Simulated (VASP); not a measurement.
## BeSe: geometry relaxation

System: BeSe (F-43m, 2 atoms in the cell).
Method: Kohn-Sham DFT of a periodic cell, PBE, VASP PAW PBE potentials, minimal, no spin polarisation (VASP 6.6.1).

The structure derives from an entry of the Crystallography Open Database.

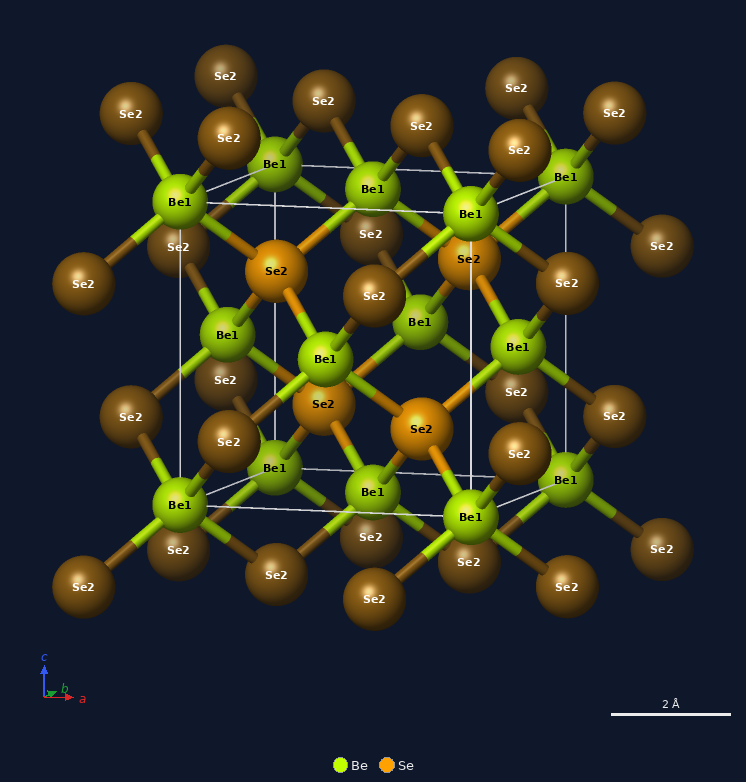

Figure 1. The starting structure (ball-and-stick view of the cell 4 times as large as that of the calculation, set on its symmetry axes, seen slightly off an axis; neighbours outside the cell are drawn fainter; atoms are numbered from 1 in the order of the input).

### Results in brief

```tsv
quantity	value
outcome	converged
space group (tolerance 0.01 Å)	F-43m (216)
electrons treated	8
free energy	−8.8388 eV
Fermi energy	3.508 eV
gap on the k-point mesh	2.87 eV
pressure	1.61 GPa
final volume	34.14 Å³
largest force (length of the vector)	under 0.001 eV/Å
hardware	1 thread of Intel Xeon (Emerald Rapids), 128 GiB of memory available, shared host
wall time	4 s
peak memory	0.12 GiB
```

### INCAR
```
SYSTEM = BeSe
  PREC = Accurate
  ENCUT = 300
  EDIFF = 1E-7
  ISMEAR = 0
  SIGMA = 0.03
  LREAL = .FALSE.
  LASPH = .TRUE.
  NELM = 80
  ALGO = Normal
  ISIF = 2
  LWAVE = .FALSE.
  LCHARG = .FALSE.
  GGA = PE
  IBRION = 2
  NSW = 40
  EDIFFG = -0.01
```

### KPOINTS
```
regular mesh
0
G
  5 5 5
  0 0 0
```

### POSCAR
```
BeSe                                    
1.0
    0.0000000000      2.5748096962      2.5748096962
    2.5748096962      0.0000000000      2.5748096962
    2.5748096962      2.5748096962      0.0000000000
  Be              Se            
     1     1
Direct
     0.0000000000000000    0.0000000000000000    0.0000000000000000
     0.2500000000000000    0.2500000000000000    0.2500000000000000
```

Launch command:
```bash
cat potpaw_PBE.64/Be/POTCAR potpaw_PBE.64/Se/POTCAR > POTCAR
mpirun -np 1 vasp_std > vasp.out
```

### OSZICAR
```
N       E                     dE             d eps       ncg     rms          rms(c)
DAV:   1     0.153066582362E+02    0.15307E+02   -0.29280E+03   160   0.555E+02
DAV:   2    -0.856745677331E+01   -0.23874E+02   -0.23369E+02   240   0.950E+01
DAV:   3    -0.895736055269E+01   -0.38990E+00   -0.38990E+00   168   0.169E+01
DAV:   4    -0.895841403074E+01   -0.10535E-02   -0.10535E-02   280   0.992E-01
DAV:   5    -0.895841417864E+01   -0.14790E-06   -0.14790E-06   160   0.848E-03    0.339E+00
DAV:   6    -0.887046559562E+01    0.87949E-01   -0.59629E-02   176   0.153E+00    0.213E+00
DAV:   7    -0.883761996019E+01    0.32846E-01   -0.10629E-01   224   0.207E+00    0.255E-01
DAV:   8    -0.883860804542E+01   -0.98809E-03   -0.16762E-03   160   0.316E-01    0.496E-02
DAV:   9    -0.883878496408E+01   -0.17692E-03   -0.19911E-04   208   0.110E-01    0.288E-02
DAV:  10    -0.883880242112E+01   -0.17457E-04   -0.25980E-05   184   0.362E-02    0.425E-03
DAV:  11    -0.883880396235E+01   -0.15412E-05   -0.41561E-06   200   0.129E-02    0.187E-03
DAV:  12    -0.883880407166E+01   -0.10931E-06   -0.22076E-07   176   0.368E-03    0.409E-04
DAV:  13    -0.883880412593E+01   -0.54272E-07   -0.62485E-08   200   0.164E-03
   1 F= -.88388041E+01 E0= -.88388041E+01  d E =-.883880E+01
```

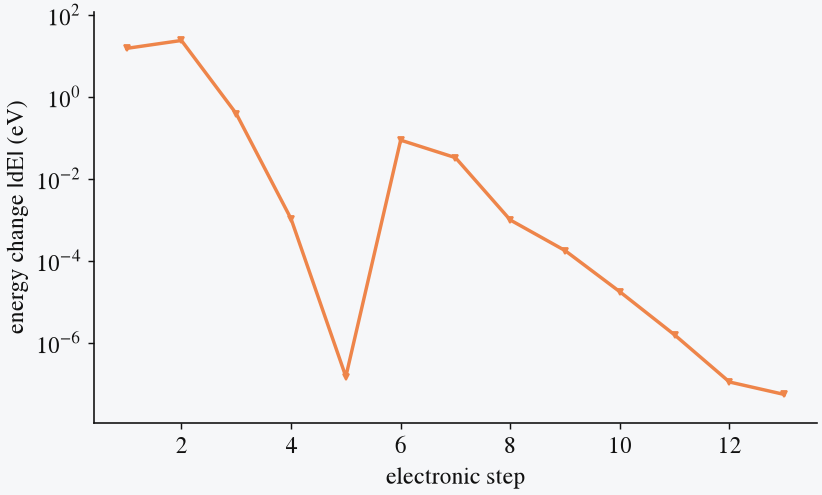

Figure 2. Convergence of the self-consistent field: energy change |dE| against the electronic step. It takes 13 electronic steps. The density is held fixed in the first few steps, and dE rises again when its update begins.

### Parts of OUTCAR
```
SYSTEM = BeSe
   PREC = Accurate
   ENCUT = 300
   EDIFF = 1E-7
   ISMEAR = 0
   LREAL = .FALSE.
   LASPH = .TRUE.
   NELM = 80
   ISIF = 2
   GGA = PE
   IBRION = 2
   NSW = 40
   EDIFFG = -0.01

 ion  position               nearest neighbor table
   1  0.000  0.000  0.000-   2 2.23   2 2.23   2 2.23   2 2.23
   2  0.250  0.250  0.250-   1 2.23   1 2.23   1 2.23   1 2.23

  LATTYP: Found a face centered cubic cell.
 ALAT       =     5.1496193924

  Lattice vectors:

 A1 = (   0.0000000000,   2.5748096962,   2.5748096962)
 A2 = (   2.5748096962,   0.0000000000,   2.5748096962)
 A3 = (   2.5748096962,   2.5748096962,   0.0000000000)

Analysis of symmetry for initial positions (statically):
=====================================================================
 Subroutine PRICEL returns:
 Original cell was already a primitive cell.

 Routine SETGRP: Setting up the symmetry group for a
 face centered cubic supercell.

 Subroutine GETGRP returns: Found 24 space group operations
 (whereof 24 operations were pure point group operations)
 out of a pool of 48 trial point group operations.

The static configuration has the point symmetry T_d .

Analysis of symmetry for dynamics (positions and initial velocities):
=====================================================================
 Subroutine PRICEL returns:
 Original cell was already a primitive cell.

 Routine SETGRP: Setting up the symmetry group for a
 face centered cubic supercell.

 Subroutine GETGRP returns: Found 24 space group operations
 (whereof 24 operations were pure point group operations)
 out of a pool of 48 trial point group operations.

The dynamic configuration has the point symmetry T_d .

 Subroutine INISYM returns: Found 24 space group operations
 (whereof 24 operations are pure point group operations),
 and found     1 'primitive' translations

----------------------------------------------------------------------------------------

                                     Primitive cell

  volume of cell :      34.1401

  direct lattice vectors                    reciprocal lattice vectors
     0.000000000  2.574809696  2.574809696    -0.194189109  0.194189109  0.194189109
     2.574809696  0.000000000  2.574809696     0.194189109 -0.194189109  0.194189109
     2.574809696  2.574809696  0.000000000     0.194189109  0.194189109 -0.194189109

  length of vectors
     3.641330793  3.641330793  3.641330793     0.336345403  0.336345403  0.336345403

  position of ions in fractional coordinates (direct lattice)
     0.000000000  0.000000000  0.000000000
     0.250000000  0.250000000  0.250000000

  ion indices of the primitive-cell ions
   primitive index   ion index
                 1           1
                 2           2

----------------------------------------------------------------------------------------

 KPOINTS: regular mesh

Automatic generation of k-mesh.
 Grid dimensions read from file:
 generate k-points for:    5    5    5

 Generating k-lattice:

  Cartesian coordinates                     Fractional coordinates (reciprocal lattice)
    -0.038837822  0.038837822  0.038837822     0.200000000  0.000000000  0.000000000
     0.038837822 -0.038837822  0.038837822     0.000000000  0.200000000  0.000000000
     0.038837822  0.038837822 -0.038837822     0.000000000  0.000000000  0.200000000

  Length of vectors
     0.067269081  0.067269081  0.067269081

  Shift w.r.t. Gamma in fractional coordinates (k-lattice)
     0.000000000  0.000000000  0.000000000

 Subroutine IBZKPT returns following result:
 ===========================================

 Found     10 irreducible k-points:

 Following reciprocal coordinates:
            Coordinates               Weight
  0.000000  0.000000  0.000000      1.000000
  0.200000  0.000000  0.000000      8.000000
  0.400000  0.000000  0.000000      8.000000
  0.200000  0.200000  0.000000      6.000000
  0.400000  0.200000  0.000000     24.000000
 -0.400000  0.200000  0.000000     24.000000
 -0.200000  0.200000  0.000000     12.000000
  0.400000  0.400000  0.000000      6.000000
 -0.400000  0.400000  0.000000     12.000000
 -0.400000  0.400000  0.200000     24.000000
   k-points           NKPTS =     10   k-points in BZ     NKDIM =     10   number of bands    NBANDS=      8
   number of dos      NEDOS =    301   number of ions     NIONS =      2
   total plane-waves  NPLWV =  13824
   dimension x,y,z NGX =    24 NGY =   24 NGZ =   24
   dimension x,y,z NGXF=    48 NGYF=   48 NGZF=   48
   ions per type =               1   1
   NGX,Y,Z   is equivalent  to a cutoff of  10.96, 10.96, 10.96 a.u.
   NGXF,Y,Z  is equivalent  to a cutoff of  21.91, 21.91, 21.91 a.u.
 SYSTEM =  BeSe
   PREC   = accura    normal or accurate (medium, high low for compatibility)
   ISTART =      0    job   : 0-new  1-cont  2-samecut
   ICHARG =      2    charge: 1-file 2-atom 10-const
   ISPIN  =      1    spin polarized calculation?
   LNONCOLLINEAR =      F non collinear calculations
   LSORBIT =      F    spin-orbit coupling
   LASPH  =      T    aspherical Exc in radial PAW
   ENCUT  =  300.0 eV  22.05 Ry    4.70 a.u.   5.14  5.14  5.14*2*pi/ulx,y,z
   NELM   =     80;   NELMIN=  2; NELMDL= -5     # of ELM steps
   EDIFF  = 0.1E-06   stopping-criterion for ELM
   LREAL  =      F    real-space projection
   EDIFFG = -.1E-01   stopping-criterion for IOM
   NSW    =     40    number of steps for IOM
   IBRION =      2    ionic relax: 0-MD 1-quasi-New 2-CG
   NFREE  =      1    steps in history (QN), initial steepest desc. (CG)
   ISIF   =      2    stress and relaxation
   ISYM   =      2    0-nonsym 1-usesym 2-fastsym
   POTIM  = 0.5000    time-step for ionic-motion
   TEBEG  =    0.0;   TEEND  =   0.0 temperature during run
   PSTRESS=    0.0 pullay stress
   NELECT =       8.0000    total number of electrons
   NUPDOWN=      -1.0000    fix difference up-down
   EMIN   =  10.00;   EMAX   =-10.00  energy-range for DOS
   EFERMI =   0.00;   METHOD = LEGACY
   ISMEAR =     0;   SIGMA  =   0.03  broadening in eV -4-tet -1-fermi 0-gaus
   EFERMI_NEDOS =   21; number of points for ismear=-14 and -15
   IALGO  =     38    algorithm
   IMIX   =      4    mixing-type and parameters
     AMIX     =   0.40;   BMIX     =  1.00
     AMIX_MAG =   1.60;   BMIX_MAG =  1.00
  volume/ion in A,a.u.               =      17.07       115.19
  Fermi-wavevector in a.u.,A,eV,Ry     =   1.009291  1.907283 13.859821  1.018668
  Thomas-Fermi vector in A             =   2.142210
   LORBIT       =      0    0 simple, 1 ext, 2 COOP (PROOUT), +10 PAW based schemes
   GGA     = PE    functional components
   LHFCALC =     F    Hartree Fock is set to
   AEXX    =    0.0000 exact exchange contribution
   IVDW    =     0    specifies the selected vdW correction
   LEPSILON=     F    determine dielectric tensor
   LRPA    =     F    only Hartree local field effects (RPA)
 conjugate gradient relaxation of ions
 non-spin polarized calculation
 Gauss-broadening in eV      SIGMA  =   0.03
  energy-cutoff  :      300.00
  volume of cell :       34.14
 maximum number of plane-waves:       411
 NGX is ok and might be reduce to    24
   NGX = 11   NGY = 11   NGZ = 11

 number of electron       7.9999998 magnetization

 Free energy of the ion-electron system (eV)
  ---------------------------------------------------
  ext. energy  EPLUGINS =         0.00000000
  ---------------------------------------------------
  free energy    TOTEN  =        -8.83880413 eV

  energy without entropy =       -8.83880413  energy(sigma->0) =       -8.83880413

 E-fermi :   3.5078     XC(G=0):  -9.4138     alpha+bet :-10.0172

 val. band max:        3.3364240373   @ k =   0.0000   0.0000   0.0000
 cond. band min:       6.2031345765   @ k =   0.4000   0.4000   0.0000
 fundamental gap:      2.8667105392
 Fermi energy:         3.5077798108

 k-point     1 :       0.0000    0.0000    0.0000
  band No.  band energies     occupation
      1     -10.4417      2.00000
      2       3.3364      2.00000
      3       3.3364      2.00000
      4       3.3364      2.00000
      5       7.6770      0.00000
      6       8.3416      0.00000
      7       8.3416      0.00000
      8       8.3416      0.00000

 k-point     2 :       0.2000    0.0000    0.0000
  band No.  band energies     occupation
      1     -10.0641      2.00000
      2       0.7606      2.00000
      3       2.8808      2.00000
      4       2.8808      2.00000
      5       7.8515      0.00000
      6       9.0509      0.00000
      7       9.0509      0.00000
      8      10.7906      0.00000

 k-point     3 :       0.4000    0.0000    0.0000
  band No.  band energies     occupation
      1      -9.2753      2.00000
      2      -1.9305      2.00000
      3       2.3411      2.00000
      4       2.3411      2.00000
      5       7.6820      0.00000
      6       9.3362      0.00000
      7       9.3362      0.00000
      8      13.2029      0.00000

 k-point     4 :       0.2000    0.2000    0.0000
  band No.  band energies     occupation
      1      -9.9380      2.00000
      2       1.1238      2.00000
      3       2.1000      2.00000
      4       2.1000      2.00000
      5       7.4134      0.00000
      6       9.4834      0.00000
      7      10.4540      0.00000
      8      10.4540      0.00000

 k-point     5 :       0.4000    0.2000    0.0000
  band No.  band energies     occupation
      1      -9.2623      2.00000
      2      -1.0592      2.00000
      3       1.2565      2.00000
      4       1.5701      2.00000
      5       7.6142      0.00000
      6      10.0409      0.00000
      7      10.6569      0.00000
      8      11.2622      0.00000

 k-point     6 :      -0.4000    0.2000    0.0000
  band No.  band energies     occupation
      1      -8.9237      2.00000
      2      -1.8839      2.00000
      3       0.5026      2.00000
      4       1.8194      2.00000
      5       8.0214      0.00000
      6      10.3290      0.00000
      7      10.6785      0.00000
      8      13.2250      0.00000

 k-point     7 :      -0.2000    0.2000    0.0000
  band No.  band energies     occupation
      1      -9.5285      2.00000
      2      -0.4998      2.00000
      3       0.9544      2.00000
      4       2.6201      2.00000
      5       8.6726      0.00000
      6       9.6505      0.00000
      7      10.0566      0.00000
      8      11.1524      0.00000

 k-point     8 :       0.4000    0.4000    0.0000
  band No.  band energies     occupation
      1      -8.8793      2.00000
      2      -1.3178      2.00000
      3       0.8595      2.00000
      4       0.8595      2.00000
      5       6.2031      0.00000
      6       7.7813      0.00000
      7      14.0257      0.00000
      8      14.0257      0.00000

 k-point     9 :      -0.4000    0.4000    0.0000
  band No.  band energies     occupation
      1      -8.6443      2.00000
      2      -1.4418      2.00000
      3      -0.3736      2.00000
      4       0.9738      2.00000
      5       6.8377      0.00000
      6       9.2305      0.00000
      7      13.5850      0.00000
      8      13.8256      0.00000

 k-point    10 :      -0.4000    0.4000    0.2000
  band No.  band energies     occupation
      1      -8.7617      2.00000
      2      -1.2735      2.00000
      3      -0.1930      2.00000
      4       0.7427      2.00000
      5       8.8289      0.00000
      6       9.8502      0.00000
      7      10.4140      0.00000
      8      13.4224      0.00000

------------------------ aborting loop because EDIFF is reached ----------------------------------------

  FORCE on cell =-STRESS in cart. coord.  units (eV):
  Direction    XX          YY          ZZ          XY          YZ          ZX
  --------------------------------------------------------------------------------------
  -------------------------------------------------------------------------------------
  Total        0.3421472      0.3421472      0.3421472      0.0000000     -0.0000000     -0.0000000
  in kB       16.0567679     16.0567679     16.0567679      0.0000000     -0.0000000     -0.0000000
  external PRESSURE =      16.0567679 kB  Pullay stress =       0.0000000 kB

 VOLUME and BASIS-vectors are now :
 -----------------------------------------------------------------------------
  energy-cutoff  :      300.00
  volume of cell :       34.14
      direct lattice vectors                 reciprocal lattice vectors
     0.000000000  2.574809696  2.574809696    -0.194189109  0.194189109  0.194189109
     2.574809696  0.000000000  2.574809696     0.194189109 -0.194189109  0.194189109
     2.574809696  2.574809696  0.000000000     0.194189109  0.194189109 -0.194189109

 POSITION                                       TOTAL-FORCE (eV/Angst)
 -----------------------------------------------------------------------------------
      0.00000      0.00000      0.00000        -0.000000     -0.000000     -0.000000
      1.28740      1.28740      1.28740         0.000000      0.000000      0.000000
 -----------------------------------------------------------------------------------
    total drift:                                0.000000      0.000000      0.000000

  FREE ENERGIE OF THE ION-ELECTRON SYSTEM (eV)
  ---------------------------------------------------
  free  energy   TOTEN  =        -8.8388041259 eV

  energy  without entropy=       -8.8388041259  energy(sigma->0) =       -8.83880413

 reached required accuracy - stopping structural energy minimisation
```

### CONTCAR
```
BeSe
   1.00000000000000
     0.0000000000000000    2.5748096962000000    2.5748096962000000
     2.5748096962000000    0.0000000000000000    2.5748096962000000
     2.5748096962000000    2.5748096962000000    0.0000000000000000
  Be              Se
     1     1
Direct
     0.0000000000000000    0.0000000000000000    0.0000000000000000
     0.2500000000000000    0.2500000000000000    0.2500000000000000

  0.00000000E+00  0.00000000E+00  0.00000000E+00
  0.00000000E+00  0.00000000E+00  0.00000000E+00
```
